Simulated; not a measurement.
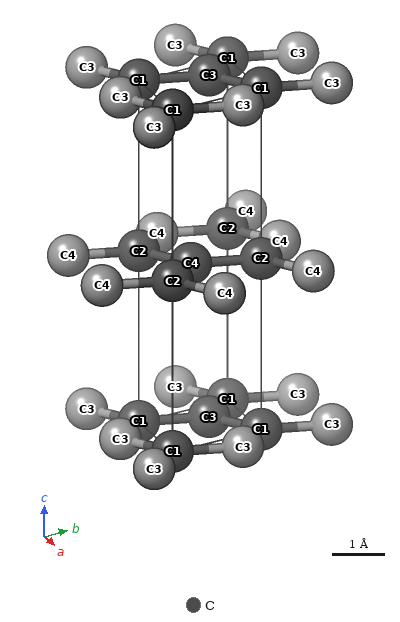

Figure 1. The structure as given in the input (ball-and-stick view of the cell of the calculation, seen slightly off an axis; neighbours outside the cell are drawn fainter; atoms are numbered from 1 in the order of the input). Near neighbours in the crystal (not all of them lie inside the picture): C has 3 C at 1.42 Å.

**Run report: C, phonon calculation**

The run: phonon calculation of C (P6₃/mmc, 4 atoms in the cell). Method and program: DFT PBE+D3(BJ), scalar-relativistic, plane waves, PAW, no spin polarisation.

The structure derives from an entry of the Crystallography Open Database. It belongs to a series of runs on one base structure; here: phonons at volume × 1.02. Figures and captions count atoms from 1; the log counts them from 0 in places.

What the program printed:
```
Warning: crystal.symmetry: narrowed to the stabiliser of the run's FFT grids — unitary ops 24 → 12. A phonons.method: dfpt run fills in the rows of the dynamical matrix that it does not solve by its symmetry operations, which is exact only for operations that map its FFT grids onto themselves: filled in by any other, the frequencies could depend on the order in which like atoms are typed, or, by more than the grids' own error, on where the crystal sits among the grids' points. Excluded: 12 operations. The run can therefore solve more perturbations, solve them on more k-points, or both, and cost more. What has been solved is averaged at the end over the group as it would stand without this narrowing, so modes that an excluded operation of that group ties stay degenerate at the zone centre, at a listed wavevector and on phonons.qmesh. The frequencies solved at two wavevectors that only an excluded operation relates can part slightly; on phonons.qmesh the dispersion is of the mean of their matrices. The dense grid has 18×18×48 points. For the translation: 12 operations, by (0, 0, 0.505), (0, 0, 0.005) in fractions of the vectors along which the grid is laid, which is no whole number of grid spacings to 0.0001 of a spacing. Where that is a fraction whose denominator has no prime factor over 5 and divides a length that a grid can have (4096 at the most), another basis.ecutrho_ratio of 4 or more, another basis.ecutwfc, or accuracy: high, or medium where the input is at high, can give a grid that fits it (a half needs an even number of points, a quarter a multiple of four); the run can then solve fewer perturbations, or solve them on fewer k-points, but it stands on another grid, and a grid that fits is not thereby better converged. Where it is not, no grid fits. A small offset from such a fraction is changed by typing the atoms to more digits, or about another origin; another origin leaves a centring's translation as it is, and the part of a screw's or a glide's along its axis or plane. phonons.method: fd is no sure way round: it reduces its displacements by the same operations, its group is not narrowed and it draws no notice of that. dft run --dry-run shows the grid and draws this notice; the count of symmetry operations that it prints for the crystal is that of the run's own SCF. More: phonons.method in the input reference, under Limitations
Engine: dft, x86_64-unknown-linux-gnu
Pseudopotentials: kind: paw
Pseudopotential: C, paw, valence charge 4, recommended cutoff 420 eV (normal), C.paw
Functional definition: PBE
  parameter kappa = 0.804
  parameter beta = 0.06672455060314922
  exchange = pbe_x(kappa = kappa, mu = beta*pi^2/3)
  correlation = pbe_c(beta = beta)
Crystal: 4 atoms, lattice volume = 36.167 Å³
Basis set: ecut = 420 eV, 689 PW (Γ), exchange–correlation on 36×36×96 points (8 copies of the dense FFT grid, shifted against one another)
Bands: 12, of which v1, the nominal top of the filled ones, is band 8 counted from 1 (7 counted from 0)
Symmetry: 24 space group operations
k-points: 524 of 1944 (irreducible under 2 space group operations, time reversal used)
Non-local potential: C, projectors of the file, l = 0: 2, l = 1: 2, l = 2: 1
PAW form: soft (Blöchl's): semilocal exchange-correlation on the pseudo side does not see the compensation charge
PAW one-centre angular grid: C, 110 points (default); XC on 64 Gauss nodes
Initial density: superposition of atomic densities (neutral atoms: chi_scale 0, normalization atom), corrected by the library's trained network
Initial wavefunctions: pseudopotential atomic-orbital guess
Functional: x = pbe(κ = 0.804, μ = 0.2195149727645171), c = pbe(β = 0.06672455060314922)
SCF iter   1: F=—  HF=-1004.340633 eV  |F-HF|=—  |Δ(HF+E_count)|=         —  Δρ=2.68e-3  dr2=2.48e-3  ethr=1.77e-3  ⟨swp⟩=5.5  Hψ=34262  notcnv=0
preconditioner: auto → none  [metal: Δε(μ)=0.006 eV  Ē_g=15.693 eV  σ=0.150 eV  W_gap=0.01  n_scr=4 (ndim 8)  ℏωp=24.7 eV  f_vac=0.009  D(μ)=0.07/eV (n_scr^D=0)  sad-step TF]
SCF iter   2: F=—  HF=-1004.340982 eV  |F-HF|=—  |Δ(HF+E_count)|=   3.49e-4  Δρ=1.63e-3  dr2=1.15e-3  ethr=1.55e-5  ⟨swp⟩=1.6  Hψ=12168  notcnv=0
SCF iter   3: F=—  HF=-1004.340825 eV  |F-HF|=—  |Δ(HF+E_count)|=   1.57e-4  Δρ=3.06e-4  dr2=1.48e-5  ethr=7.17e-6  ⟨swp⟩=2.1  Hψ=10453  notcnv=0
SCF iter   4: F=—  HF=-1004.340839 eV  |F-HF|=—  |Δ(HF+E_count)|=   1.43e-5  Δρ=5.74e-5  dr2=1.12e-6  ethr=9.24e-8  ⟨swp⟩=2.4  Hψ=10126  notcnv=0
SCF iter   5: F=—  HF=-1004.340840 eV  |F-HF|=—  |Δ(HF+E_count)|=   8.11e-7  Δρ=1.21e-5  dr2=2.18e-8  ethr=6.98e-9  ⟨swp⟩=2.4  Hψ=10446  notcnv=0
SCF iter   6: F=—  HF=-1004.340840 eV  |F-HF|=—  |Δ(HF+E_count)|=   1.78e-9  Δρ=1.84e-6  dr2=3.69e-10  ethr=1.36e-10  ⟨swp⟩=2.3  Hψ=10451  notcnv=0
SCF iter   7: F=-1004.340840 eV  HF=-1004.340840 eV  |F-HF|=5.68e-13  |Δ(HF+E_count)|=  8.67e-10  Δρ=7.59e-8  dr2=1.85e-12  ethr=1.00e-12  ⟨swp⟩=5.1  Hψ=33115  notcnv=0
SCF 1 converged in 7 iterations: F = -1004.340840 eV  dr2 = 1.85e-12
  greatest PAW one-centre occupation: 0.672 electrons in one spin orbital (limit 2), on the C atom at site 1 (counted from 0), in its partial waves of l = 0
```

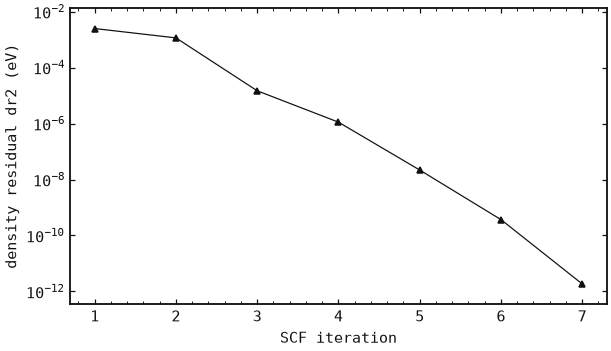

Figure 2. Convergence of the self-consistent field: density residual dr2 against the SCF iteration. The residual falls at every step.

```
DFPT response loops at Γ: preconditioner auto → Kerker (q_TF=auto, 2.382 Å⁻¹) (partly filled bands, converged f_vac=0.007); β = 1.00, the filter's whole step (`scf.mixing.beta` (0.50) is not read by the response loops under this deck's `scf.mixing.preconditioner`; to damp them name `kerker` or `kerker_dos`, under which they read `scf.mixing.beta`, and type it under 1.00, their step now; both keys bind the ground state too); Broyden in place of MSR1
SCF converged after 7 iterations
Free energy (F): -1004.340840 eV
Harris-Foulkes:  -1004.340840 eV  (|F-HF|=5.68e-13)
Internal energy: -1004.335650 eV  (E = F + TS)
E sigma→0 (E₀):  -1004.338245 eV
Entropy (-TS):   -0.005191 eV (-1.298 meV/atom)
Fermi energy:    6.725126 eV
--- Per-component energies (eV) ---
  E_band       = -38.485252
  E_kinetic    = 363.542741
  E_local      = -635.179304  (includes V_loc(G=0)·N_el)
  E_nonlocal   = 109.176235
  E_hartree    = 194.448617
  E_xc         = -191.999725
  E_vxc        = -237.723654  (∫ρ·V_xc dr)
  E_paw        = -397.363312  (= ΣΔE_a)
  E_vpaw       = -27.198506  (= ΣTr[D̂ρ^β])
  E_aug_tail   = 0.000029  (compensation charges beyond the density's cutoff)
  E_ewald      = -446.352619
  E_disp       = -0.608312  (pairwise vdW)
  E_smearing   = -0.005191  (= −TS)
  E_closure    = 0.000000  (closes the sum)
  Σ components = -1004.340840   (vs F -1004.340840, Δ=0.00e0)
--- Band table (eV; the first three rows and the last of 524) ---
  k-point 0: bands = ["-12.9019", "-12.6512", "-1.6960", "0.0498", "3.6951", "3.6951", "3.7087", "3.7087", "10.8291", "15.0518", "15.0518", "15.0918"]
  k-point 1: bands = ["-12.8860", "-12.6689", "-1.5964", "-0.0910", "3.6961", "3.6961", "3.7078", "3.7078", "11.1429", "15.0546", "15.0546", "15.0891"]
  k-point 2: bands = ["-12.8418", "-12.7166", "-1.3149", "-0.4535", "3.6980", "3.6980", "3.7050", "3.7050", "12.0157", "14.7613", "15.0603", "15.0603"]
  k-point 523: bands = ["-8.5593", "-8.4014", "-3.9765", "-3.9027", "-2.0951", "-2.0401", "3.4708", "4.5633", "9.2644", "9.7370", "16.3654", "17.9143"]
--- Phonons (Γ-DFPT): 4 representative perturbations + reference, on 524 of 1944 k-points (Σ response iterations 12) ---
  ASR residual: 2.079e-5 → 0.000e0 eV/Å²; symmetrization residual: 3.647e-7 eV/Å²
  The last average, over the group as it would stand without the narrowing to the FFT grids, took up to 1.421e-14 eV/Å² of the zone centre's force constants
  pairwise dispersion correction: d3bj (s6 = 1.0, s8 = 0.7875, a1 = 0.4289, a2_bohr = 4.4407), with the weights of each atom's references fixed at the reference crystal's, and the forces and stress that the weights' published response gives there kept as a pressure on the atom's counted neighbours (hamiltonian.dispersion)
  ASR residual per site (eV/Å²): 2.08e-5 2.08e-5 2.74e-6 2.74e-6
  Γ frequencies (cm⁻¹): 0.00 0.00 0.00 34.57 34.57 105.51 867.35 870.79 1555.37 1555.37 1558.80 1558.80
  non-analytic LO–TO correction: not included (Born effective charges unavailable; polar crystals: no LO–TO splitting at Γ)
```

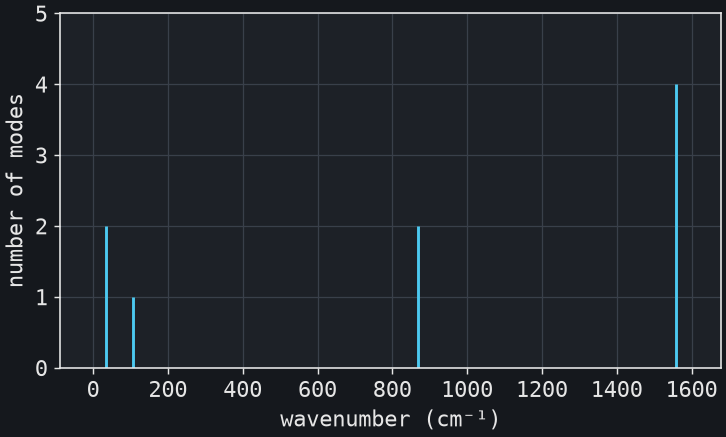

Figure 3. Optical phonons at the zone centre (no LO–TO term); neighbouring modes closer than 7 cm⁻¹ are counted in one stick. 9 modes from 35 to 1559 cm⁻¹, none imaginary.

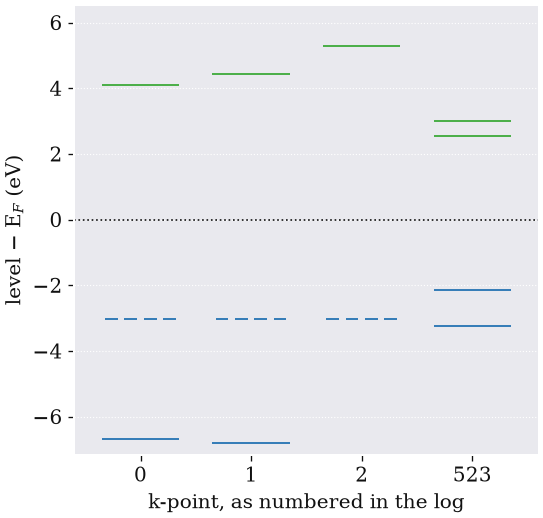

Figure 4. Kohn–Sham levels near the Fermi level (dotted) at the few k-points that the log prints; levels within 0.02 eV of each other stand side by side. The system is metallic on the full mesh.

The run was set up as follows.

Input file:
```yaml
crystal:
  lattice:
    - [2.4661450776, 0.0, 0.0]
    - [-1.2330725388, 2.1357442866, 0.0]
    - [0.0, 0.0, 6.8667069796]
  atoms:
    - { symbol: C, position: [0.0, 0.0, 0.0025] }
    - { symbol: C, position: [0.0, 0.0, 0.5025] }
    - { symbol: C, position: [0.3333333333, 0.6666666667, 0.0025] }
    - { symbol: C, position: [0.6666666667, 0.3333333333, 0.5025] }
basis:
  ecutwfc: 420
kpoints:
  mp_grid: { grid: [18, 18, 6] }
hamiltonian:
  xc: pbe
  dispersion: d3bj
scf:
  occupations: { method: fermi_dirac, width: 0.15 }
output:
  eigenvalues: true
phonons:
  method: dfpt
  eigenvectors: true
```

Launch command:
```bash
dft run input.yaml --threads 1 --pin off --max-ram 3072MiB --backend cpu --events-out ev --progress --plain --runs-dir out
```

Key numbers:

| quantity | value |
| --- | --- |
| outcome | converged |
| space group (tolerance 0.01 Å) | P6₃/mmc (194) |
| electrons treated | 16 |
| free energy | −1004.3408 eV |
| Fermi energy | 6.725 eV |
| gap on the k-point mesh | none (metallic) |
| hardware | 1 thread of Intel Xeon (Sapphire Rapids), 32 GiB of memory available, shared host |
| wall time | 47 s |
| peak memory | 1 GiB |

Notes:

Results for this metal are sensitive to the k-point mesh.
